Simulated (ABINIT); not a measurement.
Optical-spectrum calculation, with input and output: BaTiO₃ (part 2 of 2)

Continued. System: BaTiO₃ (5 atoms in the cell). Method: Kohn-Sham DFT of a periodic cell, LDA, PseudoDojo NC SR LDA v0.4.1 standard, no spin polarisation (ABINIT 10.8.3); cutoff 952.4 eV, 8×8×8 k-mesh, fixed occupations. The structure derives from an entry of the Crystallography Open Database.

Geometry of the input (Å; fractional positions):
```
2.8274  1.6324  2.3184
-2.8274  1.6324  2.3184
0.0000  -3.2648  2.3184
Ba 0.0000  0.0000  0.0000
Ti 0.4845  0.4845  0.4845
O  0.5086  0.0175  0.5086
O  0.0175  0.5086  0.5086
O  0.5086  0.5086  0.0175
```

**Log, continued**
```
--- !ResultsGS
iteration_state: {dtset: 1, }
comment   : Summary of ground state results
lattice_vectors:
- [  5.3429485,   3.0847528,   4.3811288, ]
- [ -5.3429485,   3.0847528,   4.3811288, ]
- [  0.0000000,  -6.1695056,   4.3811288, ]
lattice_lengths: [   7.56684,    7.56684,    7.56684, ]
lattice_angles: [ 89.837,  89.837,  89.837, ] # degrees, (23, 13, 12)
lattice_volume:   4.3325005E+02
convergence: {deltae:  1.364E-12, res2:  3.089E-13, residm:  7.337E-15, diffor: null, }
etotal    :  -1.37395612E+02
entropy   :   0.00000000E+00
fermie    :   2.27957389E-01
cartesian_stress_tensor: # hartree/bohr^3
- [  2.42711781E-04,   0.00000000E+00,   0.00000000E+00, ]
- [  0.00000000E+00,   2.42711781E-04,   1.86165373E-13, ]
- [  0.00000000E+00,   1.86165373E-13,   2.43859872E-04, ]
pressure_GPa:  -7.1521E+00
xred      :
- [  0.0000E+00,   0.0000E+00,   0.0000E+00, Ba]
- [  4.8450E-01,   4.8450E-01,   4.8450E-01, Ti]
- [  5.0860E-01,   1.7500E-02,   5.0860E-01,  O]
- [  1.7500E-02,   5.0860E-01,   5.0860E-01,  O]
- [  5.0860E-01,   5.0860E-01,   1.7500E-02,  O]
cartesian_forces: # hartree/bohr
- [  4.73953321E-20,  -1.44785982E-19,  -3.05431542E-03, ]
- [ -8.50072843E-21,   5.28973049E-20,   1.72775196E-05, ]
- [ -2.89391170E-04,   1.67080070E-04,   1.01234597E-03, ]
- [  2.89391170E-04,   1.67080070E-04,   1.01234597E-03, ]
- [ -1.98938616E-20,  -3.34160140E-04,   1.01234597E-03, ]
force_length_stats: {min:   1.72775196E-05, max:   3.05431542E-03, mean:   1.25396118E-03, }
...

 Integrated electronic density in atomic spheres:
 ------------------------------------------------
 Atom  Sphere_radius  Integrated_density
    1        2.00000          5.27721537
    2        2.00000          9.46044331
    3        2.00000          6.19696624
    4        2.00000          6.19696624
    5        2.00000          6.19696624
================================================================================

 ----iterations are completed or convergence reached----

 Mean square residual over all n,k,spin=   15.485E-18; max=  73.366E-16
 reduced coordinates (array xred) for    5 atoms
       0.000000000000      0.000000000000      0.000000000000
       0.484500000000      0.484500000000      0.484500000000
       0.508600000000      0.017500000000      0.508600000000
       0.017500000000      0.508600000000      0.508600000000
       0.508600000000      0.508600000000      0.017500000000
 rms dE/dt=  6.9922E-03; max dE/dt=  1.3384E-02; dE/dt below (all hartree)
    1       0.013383635747      0.013383635747      0.013383635747
    2      -0.000073408404     -0.000073408404     -0.000073408404
    3      -0.003402129971     -0.006494534232     -0.003402129971
    4      -0.006494534232     -0.003402129971     -0.003402129971
    5      -0.003402129971     -0.003402129971     -0.006494534232

 cartesian coordinates (angstrom) at end:
    1      0.00000000000000     0.00000000000000     0.00000000000000
    2      0.00000000000000    -0.00000000004845     3.36978494236620
    3      1.38851974138524    -0.80166224648650     2.39884174741404
    4     -1.38851974138524    -0.80166224648650     2.39884174741404
    5      0.00000000000000     1.60332449286953     2.39884174741404

 cartesian forces (hartree/bohr) at end:
    1      0.00000000000000    -0.00000000000000    -0.00305431542046
    2     -0.00000000000000     0.00000000000000     0.00001727751965
    3     -0.00028939116988     0.00016708006983     0.00101234596694
    4      0.00028939116988     0.00016708006983     0.00101234596694
    5     -0.00000000000000    -0.00033416013966     0.00101234596693
 frms,max,avg= 9.2154447E-04 3.0543154E-03   0.000E+00  0.000E+00 -5.219E-07 h/b

 cartesian forces (eV/Angstrom) at end:
    1      0.00000000000000    -0.00000000000000    -0.15705921375134
    2     -0.00000000000000     0.00000000000000     0.00088844578168
    3     -0.01488109227448     0.00859160263063     0.05205692265668
    4      0.01488109227448     0.00859160263063     0.05205692265668
    5     -0.00000000000000    -0.01718320526126     0.05205692265631
 frms,max,avg= 4.7387722E-02 1.5705921E-01   0.000E+00  0.000E+00 -2.684E-05 e/A
 length scales=  1.889726125908  1.889726125908  1.889726125908 bohr
              =  1.000000000000  1.000000000000  1.000000000000 angstroms
 Fermi (or HOMO) energy (hartree) =   0.22796   Average Vxc (hartree)=  -0.43839
 Eigenvalues (hartree) for nkpt=  65  k points:
 kpt#   1, nband= 20, wtk=  0.00195, kpt=  0.0000  0.0000  0.0000 (reduced coord)
  -1.81581   -0.95596   -0.95596   -0.95561   -0.67943   -0.37706   -0.35107   -0.35107
  -0.13307   -0.13307   -0.13296    0.14659    0.14667    0.14667    0.17905    0.17905
   0.18793    0.20861    0.21388    0.21388
 prteigrs : prtvol=0 or 1, do not print more k-points.

--- !EnergyTerms
iteration_state     : {dtset: 1, }
comment             : Components of total free energy in Hartree
kinetic             :  6.26653874778715E+01
hartree             :  2.99807616717463E+01
xc                  : -2.77476735254983E+01
Ewald energy        : -1.03236698659668E+02
psp_core            :  5.50463742493096E+00
local_psp           : -1.00745298170410E+02
non_local_psp       : -3.81672811426809E+00
total_energy        : -1.37395611895295E+02
total_energy_eV     : -3.73872506378578E+03
band_energy         : -1.09204302585886E+01
...

 Cartesian components of stress tensor (hartree/bohr^3)
  sigma(1 1)=  2.42711781E-04  sigma(3 2)=  1.86165373E-13
  sigma(2 2)=  2.42711781E-04  sigma(3 1)=  0.00000000E+00
  sigma(3 3)=  2.43859872E-04  sigma(2 1)=  0.00000000E+00

-Cartesian components of stress tensor (GPa)         [Pressure= -7.1521E+00 GPa]
- sigma(1 1)=  7.14082713E+00  sigma(3 2)=  5.47717437E-09
- sigma(2 2)=  7.14082714E+00  sigma(3 1)=  0.00000000E+00
- sigma(3 3)=  7.17460515E+00  sigma(2 1)=  0.00000000E+00

================================================================================
== DATASET  2 ==================================================================

--- !DatasetInfo
iteration_state: {dtset: 2, }
dimensions: {natom: 5, nkpt: 65, mband: 30, nsppol: 1, nspinor: 1, nspden: 1, mpw: 4337, }
cutoff_energies: {ecut:  35.0, pawecutdg:  -1.0, }
electrons: {nelect:   4.00000000E+01, charge:   0.00000000E+00, occopt:   1.00000000E+00, tsmear:   1.00000000E-02, }
meta: {optdriver: 0, ionmov: 0, optcell: 0, iscf: -2, paral_kgb: 0, }
...

 mkfilename : getden/=0, take file _DEN from output of DATASET   1.

 Exchange-correlation functional for the present dataset will be:
  LDA: Perdew-Wang 92 LSD fit to Ceperley-Alder data - ixc=7
  J.P.Perdew and Y.Wang, PRB 45, 13244 (1992)

 Real(R)+Recip(G) space primitive vectors, cartesian coordinates (Bohr,Bohr^-1):
 R(1)=  5.3429485  3.0847528  4.3811288  G(1)=  0.0935813  0.0540292  0.0760839
 R(2)= -5.3429485  3.0847528  4.3811288  G(2)= -0.0935813  0.0540292  0.0760839
 R(3)=  0.0000000 -6.1695056  4.3811288  G(3)=  0.0000000 -0.1080584  0.0760839
 Unit cell volume ucvol=  4.3325005E+02 bohr^3
 Angles (23,13,12)=  8.98370000E+01  8.98370000E+01  8.98370000E+01 degrees

 getcut: wavevector=  0.0000  0.0000  0.0000  ngfft=  45  45  45
         ecut(hartree)=     35.000   => boxcut(ratio)=   2.18345
--------------------------------------------------------------------------------

================================================================================
 Non-SCF case, kpt    1 (  0.00000  0.00000  0.00000), residuals and eigenvalues=
  6.76E-13  9.90E-13  6.46E-13  5.10E-13  3.03E-13  7.32E-13  5.97E-13  6.11E-13
  2.43E-13  2.34E-13  8.62E-14  4.47E-13  3.41E-13  5.44E-13  7.02E-13  6.50E-13
  6.22E-13  4.79E-13  9.30E-13  9.35E-13  4.66E-13  4.39E-13  4.63E-13  8.49E-13
  8.59E-13  4.20E-13  4.37E-13  8.49E-13  8.08E-13  6.09E-07
 -1.8158E+00 -9.5596E-01 -9.5596E-01 -9.5561E-01 -6.7943E-01 -3.7706E-01
 -3.5107E-01 -3.5107E-01 -1.3307E-01 -1.3307E-01 -1.3296E-01  1.4659E-01
  1.4667E-01  1.4667E-01  1.7905E-01  1.7905E-01  1.8793E-01  2.0861E-01
  2.1388E-01  2.1388E-01  3.1425E-01  3.1425E-01  3.1966E-01  3.9662E-01
  3.9662E-01  4.1137E-01  4.1137E-01  4.9310E-01  5.4517E-01  5.4565E-01
 prteigrs : prtvol=0 or 1, do not print more k-points.

--- !ResultsGS
iteration_state: {dtset: 2, }
comment   : Summary of ground state results
lattice_vectors:
- [  5.3429485,   3.0847528,   4.3811288, ]
- [ -5.3429485,   3.0847528,   4.3811288, ]
- [  0.0000000,  -6.1695056,   4.3811288, ]
lattice_lengths: [   7.56684,    7.56684,    7.56684, ]
lattice_angles: [ 89.837,  89.837,  89.837, ] # degrees, (23, 13, 12)
lattice_volume:   4.3325005E+02
convergence: {deltae:  0.000E+00, res2:  0.000E+00, residm:  9.980E-13, diffor:  0.000E+00, }
etotal    :  -1.37395612E+02
entropy   :   0.00000000E+00
fermie    :   2.27957389E-01
cartesian_stress_tensor: null
pressure_GPa: null
xred      :
- [  0.0000E+00,   0.0000E+00,   0.0000E+00, Ba]
- [  4.8450E-01,   4.8450E-01,   4.8450E-01, Ti]
- [  5.0860E-01,   1.7500E-02,   5.0860E-01,  O]
- [  1.7500E-02,   5.0860E-01,   5.0860E-01,  O]
- [  5.0860E-01,   5.0860E-01,   1.7500E-02,  O]
cartesian_forces: null
force_length_stats: {min: null, max: null, mean: null, }
...

 Integrated electronic density in atomic spheres:
 ------------------------------------------------
 Atom  Sphere_radius  Integrated_density
    1        2.00000          5.27721537
    2        2.00000          9.46044331
    3        2.00000          6.19696624
    4        2.00000          6.19696624
    5        2.00000          6.19696624
================================================================================

 ----iterations are completed or convergence reached----

 Mean square residual over all n,k,spin=   51.845E-14; max=  99.797E-14
 reduced coordinates (array xred) for    5 atoms
       0.000000000000      0.000000000000      0.000000000000
       0.484500000000      0.484500000000      0.484500000000
       0.508600000000      0.017500000000      0.508600000000
       0.017500000000      0.508600000000      0.508600000000
       0.508600000000      0.508600000000      0.017500000000

 cartesian coordinates (angstrom) at end:
    1      0.00000000000000     0.00000000000000     0.00000000000000
    2      0.00000000000000    -0.00000000004845     3.36978494236620
    3      1.38851974138524    -0.80166224648650     2.39884174741404
    4     -1.38851974138524    -0.80166224648650     2.39884174741404
    5      0.00000000000000     1.60332449286953     2.39884174741404
 length scales=  1.889726125908  1.889726125908  1.889726125908 bohr
              =  1.000000000000  1.000000000000  1.000000000000 angstroms
 Eigenvalues (hartree) for nkpt=  65  k points:
 kpt#   1, nband= 30, wtk=  0.00195, kpt=  0.0000  0.0000  0.0000 (reduced coord)
  -1.81581   -0.95596   -0.95596   -0.95561   -0.67943   -0.37706   -0.35107   -0.35107
  -0.13307   -0.13307   -0.13296    0.14659    0.14667    0.14667    0.17905    0.17905
   0.18793    0.20861    0.21388    0.21388    0.31425    0.31425    0.31966    0.39662
   0.39662    0.41137    0.41137    0.49310    0.54517    0.54565
 prteigrs : prtvol=0 or 1, do not print more k-points.

================================================================================
== DATASET  3 ==================================================================

--- !DatasetInfo
iteration_state: {dtset: 3, }
dimensions: {natom: 5, nkpt: 65, mband: 26, nsppol: 1, nspinor: 1, nspden: 1, mpw: 4337, }
cutoff_energies: {ecut:  35.0, pawecutdg:  -1.0, }
electrons: {nelect:   4.00000000E+01, charge:   0.00000000E+00, occopt:   1.00000000E+00, tsmear:   1.00000000E-02, }
meta: {optdriver: 8, wfk_task: 7, }
...

 mkfilename : getwfk/=0, take file _WFK from output of DATASET   2.

 Exchange-correlation functional for the present dataset will be:
  LDA: Perdew-Wang 92 LSD fit to Ceperley-Alder data - ixc=7
  J.P.Perdew and Y.Wang, PRB 45, 13244 (1992)

--------------------------------------------------------------------------------

 Computation of velocity matrix elements (DDK)

 Parameters extracted from the Abinit header:
    ecut:     35.0
    nkpt:    512
    mband:   30
    nsppol:  1
    nspinor: 1
    useylm:  0
    inclvkb: 2
    bmin: 1, bmax: 30
    Computing diagonal and off-diagonal matrix elements
    Between band index bmin: 1, bmax: 30

== END DATASET(S) ==============================================================
================================================================================

 -outvars: echo values of variables after computation  --------
            acell      1.8897261259E+00  1.8897261259E+00  1.8897261259E+00 Bohr
           etotal1    -1.3739561190E+02
           etotal3     0.0000000000E+00
            fcart1     4.7395332102E-20 -1.4478598181E-19 -3.0543154205E-03
                      -8.5007284322E-21  5.2897304884E-20  1.7277519646E-05
                      -2.8939116988E-04  1.6708006983E-04  1.0123459669E-03
                       2.8939116988E-04  1.6708006983E-04  1.0123459669E-03
                      -1.9893861592E-20 -3.3416013966E-04  1.0123459669E-03
            fcart3     0.0000000000E+00  0.0000000000E+00  0.0000000000E+00
                       0.0000000000E+00  0.0000000000E+00  0.0000000000E+00
                       0.0000000000E+00  0.0000000000E+00  0.0000000000E+00
                       0.0000000000E+00  0.0000000000E+00  0.0000000000E+00
                       0.0000000000E+00  0.0000000000E+00  0.0000000000E+00
            rprim      2.8273666084E+00  1.6323808724E+00  2.3183934932E+00
                      -2.8273666084E+00  1.6323808724E+00  2.3183934932E+00
                       0.0000000000E+00 -3.2647617449E+00  2.3183934932E+00
           strten1     2.4271178082E-04  2.4271178120E-04  2.4385987236E-04
                       1.8616537285E-13  0.0000000000E+00  0.0000000000E+00
           strten3     0.0000000000E+00  0.0000000000E+00  0.0000000000E+00
                       0.0000000000E+00  0.0000000000E+00  0.0000000000E+00
           xangst      0.0000000000E+00  0.0000000000E+00  0.0000000000E+00
                       3.9331936042E-17 -4.8449679528E-11  3.3697849424E+00
                       1.3885197414E+00 -8.0166224649E-01  2.3988417474E+00
                      -1.3885197414E+00 -8.0166224649E-01  2.3988417474E+00
                       6.7350030354E-17  1.6033244929E+00  2.3988417474E+00
             xred      0.0000000000E+00  0.0000000000E+00  0.0000000000E+00
                       4.8450000000E-01  4.8450000000E-01  4.8450000000E-01
                       5.0860000000E-01  1.7500000000E-02  5.0860000000E-01
                       1.7500000000E-02  5.0860000000E-01  5.0860000000E-01
                       5.0860000000E-01  5.0860000000E-01  1.7500000000E-02
 Calculation completed.
```

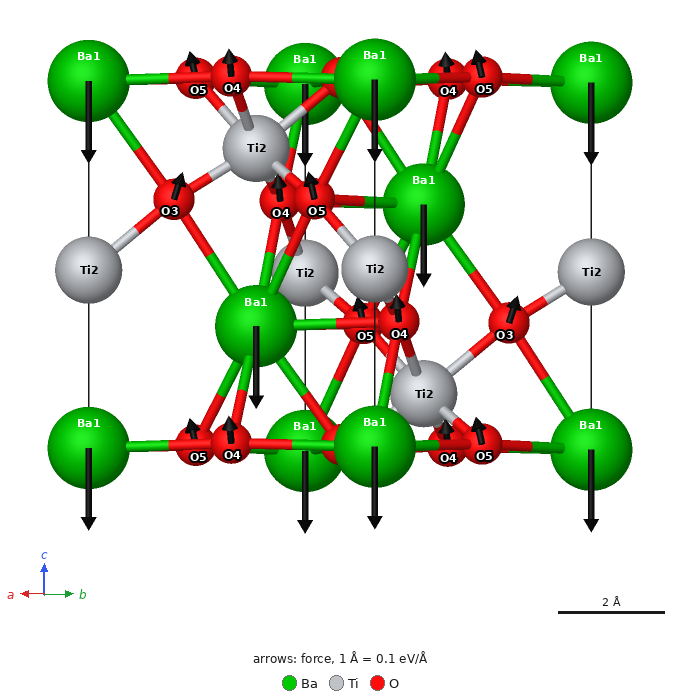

*Forces on the atoms as black arrows (ball-and-stick view of the cell 3 times as large as that of the calculation, set on its symmetry axes, seen at an oblique angle; atoms are numbered from 1 in the order of the input).*

The largest act on Ba1 (0.16 eV/Å); all 3 O atoms (0.05 eV/Å). The geometry is not a stationary point of this energy.

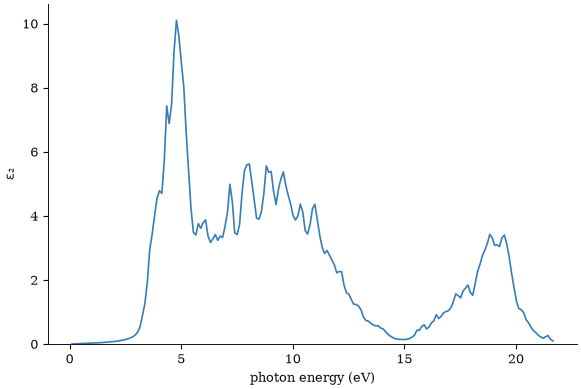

*Imaginary part of the dielectric function (first component that the program prints).*

The highest peak, 10.1, lies at 4.79 eV.

**Summary**

- outcome: converged
- space group (tolerance 0.01 Å): R3m (160)
- electrons treated: 40
- free energy: −3738.7251 eV
- Fermi energy of the self-consistent step: 6.203 eV
- pressure: −7.15 GPa
- largest force (length of the vector): 0.157 eV/Å

**Notes**

Points of doubt noted for this run: cutoff too low for stress; dojo041 ba apart from other sets; second order with scissor. The cell is under a tension of 7.2 GPa at this level, so it is not at its equilibrium volume.

Hardware: one thread of Arm Neoverse V2. The host was shared with other jobs.
